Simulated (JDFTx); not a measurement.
# Run report: HgTe, geometry relaxation (part 1 of 3)

The run: geometry relaxation of HgTe (F-43m, 2 atoms in the cell). Method and program: Kohn-Sham DFT of a periodic cell, r2SCAN, SG15-PBE-1.2, no spin polarisation (JDFTx 1.7.0 (patched build)).

The structure derives from an entry of the Crystallography Open Database.

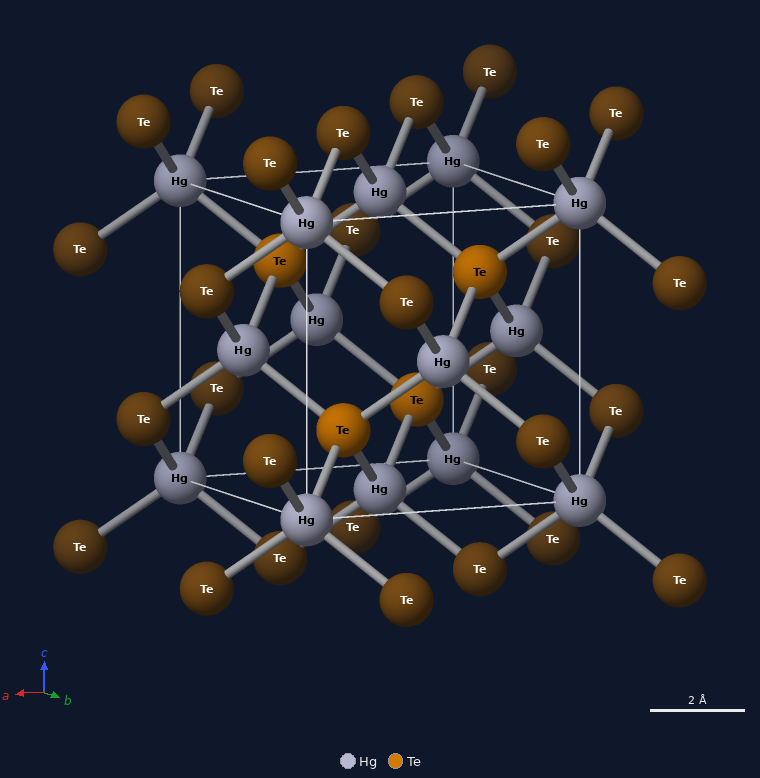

*The input geometry (ball-and-stick view of the cell 4 times as large as that of the calculation, set on its symmetry axes, seen at an oblique angle; neighbours outside the cell are drawn fainter). An atom can appear more than once, as a periodic image.*

Near neighbours in the periodic cell (some may lie outside the picture): Hg has 4 Te at 2.78 Å; Te has 4 Hg at 2.78 Å.

Input:
```
include HgTe.lattice
coords-type Lattice
include HgTe.ionpos

ion-species pseudo/Hg.upf
ion-species pseudo/Te.upf
elec-cutoff 40 320
elec-ex-corr mgga-x-r2scan mgga-c-r2scan
kpoint-folding 2 2 2
elec-smearing Fermi 0.0018374661
elec-n-bands 25
electronic-SCF nIterations 100 energyDiffThreshold 1e-09
electronic-minimize nIterations 30 energyDiffThreshold 1e-7
forces-output-coords Cartesian
lattice-minimize nIterations 40 energyDiffThreshold 1e-6

dump-name run.$VAR
dump End Ecomponents EigStats BandEigs Kpoints Forces Stress ElecDensity KEdensity
```

File HgTe.lattice:
```
lattice \
    0.0000000000     6.0745246276     6.0745246276 \
    6.0745246276     0.0000000000     6.0745246276 \
    6.0745246276     6.0745246276     0.0000000000
```

File HgTe.ionpos:
```
ion Hg     0.0000000000     0.0000000000     0.0000000000 1
ion Te     0.7500000000     0.7500000000     0.7500000000 1
```

Hardware: 1 thread of Intel Xeon (Granite Rapids), 32 GiB of memory available, shared host.

Launched with:
```bash
jdftx -c 1 -i HgTe.in -o HgTe.out
```

Log:
```
*************** JDFTx 1.7.0 (patched build) ***************

Input parsed successfully to the following command list (including defaults):
[... the input with its defaults ...]

---------- Setting up symmetries ----------

Found 48 point-group symmetries of the bravais lattice
Found 24 space-group symmetries with basis
Applied RMS atom displacement 0 bohrs to make symmetries exact.

---------- Initializing the Grid ----------
R =
[            0      6.07452      6.07452  ]
[      6.07452            0      6.07452  ]
[      6.07452      6.07452            0  ]
unit cell volume = 448.298
G =
[  -0.517175   0.517175   0.517175  ]
[   0.517175  -0.517175   0.517175  ]
[   0.517175   0.517175  -0.517175  ]
Minimum fftbox size, Smin = [  72  72  72  ]
Chosen fftbox size, S = [  72  72  72  ]

---------- Initializing tighter grid for wavefunction operations ----------
R =
[            0      6.07452      6.07452  ]
[      6.07452            0      6.07452  ]
[      6.07452      6.07452            0  ]
unit cell volume = 448.298
G =
[  -0.517175   0.517175   0.517175  ]
[   0.517175  -0.517175   0.517175  ]
[   0.517175   0.517175  -0.517175  ]
Minimum fftbox size, Smin = [  52  52  52  ]
Chosen fftbox size, S = [  54  54  54  ]

---------- Exchange Correlation functional ----------
Initialized LibXC exchange functional 'Re-regularized SCAN exchange by Furness et al'
Initialized LibXC correlation functional 'Re-regularized SCAN correlation by Furness et al'

---------- Setting up pseudopotentials ----------
Width of ionic core gaussian charges (only for fluid interactions / plotting) set to 0

Reading pseudopotential file 'pseudo/Hg.upf':
  'Hg' pseudopotential, 'PBE' functional
  Generated using ONCVPSP code by D. R. Hamann
  20 valence electrons, 0 orbitals, 8 projectors, 602 radial grid points, with lMax = 3
  Core radius for overlap checks: 2.90 bohrs.

Reading pseudopotential file 'pseudo/Te.upf':
  'Te' pseudopotential, 'PBE' functional
  Generated using ONCVPSP code by D. R. Hamann
  16 valence electrons, 0 orbitals, 6 projectors, 602 radial grid points, with lMax = 2
  Core radius for overlap checks: 2.40 bohrs.

Initialized 2 species with 2 total atoms.

Folded 1 k-points by 2x2x2 to 8 k-points.

---------- Setting up k-points, bands, fillings ----------
Reduced to 3 k-points under symmetry.
Computing the number of bands and number of electrons
Calculating initial fillings.
nElectrons:  36.000000   nBands: 25   nStates: 3

----- Setting up reduced wavefunction bases (one per k-point) -----
average nbasis = 5449.875 , ideal nbasis = 5416.901

---------- Setting up ewald sum ----------
Optimum gaussian width for ewald sums = 2.758944 bohr.
Real space sum over 1331 unit cells with max indices [  5  5  5  ]
Reciprocal space sum over 2197 terms with max indices [  6  6  6  ]

---------- Allocating electronic variables ----------
Initializing wave functions:  (No orbitals for LCAO)  bandwidth-limited random numbers

--------- Lattice Minimization ---------

Setting the auxilliary hamiltonian equal to the subspace hamiltonian.

-------- Electronic minimization -----------
Will mix electronic and kinetic density at each iteration.
	FillingsUpdate:  mu: +1.676915151  nElectrons: 36.000000
	FillingsUpdate:  mu: -1.448847858  nElectrons: 36.000000
SCF: Cycle:  0   F: -217.964433714616320   dF: -9.134e+01   |Residual|: 8.035e+00   |deigs|: 3.329e+00
	FillingsUpdate:  mu: -1.066885479  nElectrons: 36.000000
SCF: Cycle:  1   F: -229.751583597783451   dF: -1.179e+01   |Residual|: 1.631e+01   |deigs|: 6.354e-01
	FillingsUpdate:  mu: -2.074637958  nElectrons: 36.000000
SCF: Cycle:  2   F: -215.840909349355485   dF: +1.391e+01   |Residual|: 3.140e+01   |deigs|: 1.193e+00
	FillingsUpdate:  mu: -1.141237743  nElectrons: 36.000000
SCF: Cycle:  3   F: -217.430686118922949   dF: -1.590e+00   |Residual|: 2.945e+01   |deigs|: 1.110e+00
	FillingsUpdate:  mu: +0.100000000  nElectrons: 36.000000
SCF: Cycle:  4   F: -240.423789585590725   dF: -2.299e+01   |Residual|: 7.879e+00   |deigs|: 2.747e+00
	FillingsUpdate:  mu: -1.770612746  nElectrons: 36.000000
SCF: Cycle:  5   F: +126.632420340187963   dF: +3.671e+02   |Residual|: 6.609e+01   |deigs|: 3.116e+01
	FillingsUpdate:  mu: +0.652644204  nElectrons: 36.000000
SCF: Cycle:  6   F: -224.216501378429911   dF: -3.508e+02   |Residual|: 9.317e+00   |deigs|: 3.134e+01
	FillingsUpdate:  mu: -4.954164073  nElectrons: 36.000000
SCF: Cycle:  7   F: +240.690974951350881   dF: +4.649e+02   |Residual|: 7.076e+01   |deigs|: 8.826e+01
	FillingsUpdate:  mu: -3.001627732  nElectrons: 36.000000
SCF: Cycle:  8   F: +398.757025487370470   dF: +1.581e+02   |Residual|: 1.071e+02   |deigs|: 1.961e+02
	FillingsUpdate:  mu: +1.219618094  nElectrons: 36.000000
SCF: Cycle:  9   F: -14.496108262754575   dF: -4.133e+02   |Residual|: 4.382e+01   |deigs|: 2.709e+02
	FillingsUpdate:  mu: -11713.491825503  nElectrons: 36.000000
[... 80 further cycles ...]
SCF: Cycle: 90   F: -242.076345670709856   dF: -6.042e-03   |Residual|: 3.513e-01   |deigs|: 6.386e-03
	FillingsUpdate:  mu: +0.343619495  nElectrons: 36.000000
SCF: Cycle: 91   F: -242.076665415474736   dF: -3.197e-04   |Residual|: 3.501e-01   |deigs|: 2.145e-03
	FillingsUpdate:  mu: +0.330964578  nElectrons: 36.000000
SCF: Cycle: 92   F: -242.074290968859685   dF: +2.374e-03   |Residual|: 3.299e-01   |deigs|: 1.784e-02
	FillingsUpdate:  mu: +0.331103032  nElectrons: 36.000000
SCF: Cycle: 93   F: -242.069131528341444   dF: +5.159e-03   |Residual|: 3.201e-01   |deigs|: 2.467e-03
	FillingsUpdate:  mu: +0.334282971  nElectrons: 36.000000
SCF: Cycle: 94   F: -242.076301536510414   dF: -7.170e-03   |Residual|: 3.113e-01   |deigs|: 5.638e-03
	FillingsUpdate:  mu: +0.334809684  nElectrons: 36.000000
SCF: Cycle: 95   F: -242.077315098951175   dF: -1.014e-03   |Residual|: 3.089e-01   |deigs|: 1.438e-03
	FillingsUpdate:  mu: +0.335311047  nElectrons: 36.000000
SCF: Cycle: 96   F: -242.076636968194094   dF: +6.781e-04   |Residual|: 3.088e-01   |deigs|: 3.051e-04
	FillingsUpdate:  mu: -1.936264427  nElectrons: 36.000000
SCF: Cycle: 97   F: +276.976044173494074   dF: +5.191e+02   |Residual|: 1.275e+02   |deigs|: 7.201e+02
	FillingsUpdate:  mu: +1.122531183  nElectrons: 36.000000
SCF: Cycle: 98   F: -227.498712977125962   dF: -5.045e+02   |Residual|: 5.215e+00   |deigs|: 7.201e+02
	FillingsUpdate:  mu: +0.512776466  nElectrons: 36.000000
SCF: Cycle: 99   F: -237.148391846383873   dF: -9.650e+00   |Residual|: 3.901e+00   |deigs|: 5.123e-01
SCF: None of the convergence criteria satisfied after 100 iterations.

WARNING: filled levels still moved by 2.9e-01 Eh in the last cycle and may be farther than that from their end: converge the SCF further.
Setting wave functions to eigenvectors of Hamiltonian
# Lattice vectors:
R =
[            0      6.07452      6.07452  ]
[      6.07452            0      6.07452  ]
[      6.07452      6.07452            0  ]
unit cell volume = 448.298

# Strain tensor in Cartesian coordinates:
[            0            0            0  ]
[            0            0            0  ]
[            0            0            0  ]

# Stress tensor in Cartesian coordinates [Eh/a0^3]:
[   -0.0227531            0            0  ]
[            0   -0.0227531            0  ]
[            0            0   -0.0227531  ]

# Ionic positions in lattice coordinates:
ion Hg   0.000000000000000   0.000000000000000   0.000000000000000 1
ion Te   0.750000000000000   0.750000000000000   0.750000000000000 1

# Forces in Cartesian coordinates:
force Hg  -0.000000000000000  -0.000000000000000   0.000000000000000 1
force Te   0.000000000000000  -0.000000000000000  -0.000000000000000 1

# Energy components:
   Eewald =     -144.9046944940821504
       EH =       56.5815193378643926
     Eloc =     -189.3390059745817098
      Enl =      -18.2130194212604053
      Exc =      -20.3119979153180736
       KE =       79.0398201539651097
-------------------------------------
     Etot =     -237.1473783134128155
       TS =        0.0010135329710502
-------------------------------------
        F =     -237.1483918463838734

LatticeMinimize: Iter:   0  F: -237.148391846383873  |grad|_K:  2.308e+00

-------- Electronic minimization -----------
Will mix electronic and kinetic density at each iteration.
	FillingsUpdate:  mu: +0.512776466  nElectrons: 36.000000
	FillingsUpdate:  mu: -0.208552029  nElectrons: 36.000000
SCF: Cycle:  0   F: -233.178739126463711   dF: -6.371e-01   |Residual|: 1.130e+01   |deigs|: 5.039e-01
	FillingsUpdate:  mu: +0.052254011  nElectrons: 36.000000
SCF: Cycle:  1   F: -240.324839556449064   dF: -7.146e+00   |Residual|: 5.953e+00   |deigs|: 6.573e-01
	FillingsUpdate:  mu: +0.189500686  nElectrons: 36.000000
[... 14 further cycles ...]
SCF: Cycle: 16   F: -242.086990364041100   dF: -5.517e-10   |Residual|: 1.398e-05   |deigs|: 2.142e-06
	FillingsUpdate:  mu: +0.189268847  nElectrons: 36.000000
SCF: Cycle: 17   F: -242.086990364478936   dF: -4.378e-10   |Residual|: 2.493e-05   |deigs|: 1.650e-06
SCF: Converged (|Delta E|<1.000000e-09 for 2 iters).

Setting wave functions to eigenvectors of Hamiltonian
# Lattice vectors:
R =
[            0      6.68827      6.68827  ]
[      6.68827            0      6.68827  ]
[      6.68827      6.68827            0  ]
unit cell volume = 598.373

# Strain tensor in Cartesian coordinates:
[     0.101036            0            0  ]
[            0     0.101036            0  ]
[            0            0     0.101036  ]

# Stress tensor in Cartesian coordinates [Eh/a0^3]:
[  7.38248e-05            0            0  ]
[            0  7.38248e-05            0  ]
[            0            0  7.38248e-05  ]

# Ionic positions in lattice coordinates:
ion Hg  -0.000000000000000   0.000000000000000  -0.000000000000000 1
ion Te   0.750000000000000   0.750000000000000   0.750000000000000 1

# Forces in Cartesian coordinates:
force Hg   0.000000000000000  -0.000000000000000   0.000000000000000 1
force Te  -0.000000000000000  -0.000000000000000   0.000000000000000 1

# Energy components:
   Eewald =     -131.6075545144738044
       EH =       86.4856445846310038
     Eloc =     -246.5473855006847543
      Enl =      -18.9687713740400987
      Exc =      -22.5509636188624896
       KE =       91.1029175449307900
-------------------------------------
     Etot =     -242.0861128784993639
       TS =        0.0008774859795688
-------------------------------------
        F =     -242.0869903644789360

LatticeMinimize: Iter:   1  F: -242.086990364478936  |grad|_K:  9.997e-03  alpha:  5.802e-01  linmin:  1.000e+00

-------- Electronic minimization -----------
Will mix electronic and kinetic density at each iteration.
	FillingsUpdate:  mu: +0.189268847  nElectrons: 36.000000
	FillingsUpdate:  mu: +0.190419560  nElectrons: 36.000000
SCF: Cycle:  0   F: -242.087005546840118   dF: -2.538e-05   |Residual|: 4.270e-02   |deigs|: 2.586e-06
	FillingsUpdate:  mu: +0.190065170  nElectrons: 36.000000
SCF: Cycle:  1   F: -242.087042623214245   dF: -3.708e-05   |Residual|: 1.502e-02   |deigs|: 1.489e-03
	FillingsUpdate:  mu: +0.189866807  nElectrons: 36.000000
[... 6 further cycles ...]
SCF: Cycle:  8   F: -242.087046768303310   dF: -3.958e-10   |Residual|: 1.429e-05   |deigs|: 5.284e-06
	FillingsUpdate:  mu: +0.189843015  nElectrons: 36.000000
SCF: Cycle:  9   F: -242.087046768346738   dF: -4.343e-11   |Residual|: 8.463e-06   |deigs|: 8.693e-07
SCF: Converged (|Delta E|<1.000000e-09 for 2 iters).

Setting wave functions to eigenvectors of Hamiltonian
LatticeMinimize: 	Wolfe criterion not satisfied: alpha: 1  (E-E0)/|gdotd0|: -0.993562  gdotd/gdotd0: 0.988495 (taking cubic step)

-------- Electronic minimization -----------
Will mix electronic and kinetic density at each iteration.
	FillingsUpdate:  mu: +0.189843015  nElectrons: 36.000000
	FillingsUpdate:  mu: +0.192150218  nElectrons: 36.000000
SCF: Cycle:  0   F: -242.086992501904831   dF: -1.012e-04   |Residual|: 8.546e-02   |deigs|: 1.020e-05
	FillingsUpdate:  mu: +0.191438549  nElectrons: 36.000000
SCF: Cycle:  1   F: -242.087144071844392   dF: -1.516e-04   |Residual|: 2.924e-02   |deigs|: 2.980e-03
	FillingsUpdate:  mu: +0.191055062  nElectrons: 36.000000
[... 7 further cycles ...]
SCF: Cycle:  9   F: -242.087157783895066   dF: -6.193e-10   |Residual|: 6.233e-05   |deigs|: 5.392e-06
	FillingsUpdate:  mu: +0.190994362  nElectrons: 36.000000
SCF: Cycle: 10   F: -242.087157783941961   dF: -4.690e-11   |Residual|: 2.149e-05   |deigs|: 2.983e-06
SCF: Converged (|Delta E|<1.000000e-09 for 2 iters).

Setting wave functions to eigenvectors of Hamiltonian
LatticeMinimize: 	Wolfe criterion not satisfied: alpha: 3  (E-E0)/|gdotd0|: -2.94912  gdotd/gdotd0: 0.965189 (taking cubic step)
```
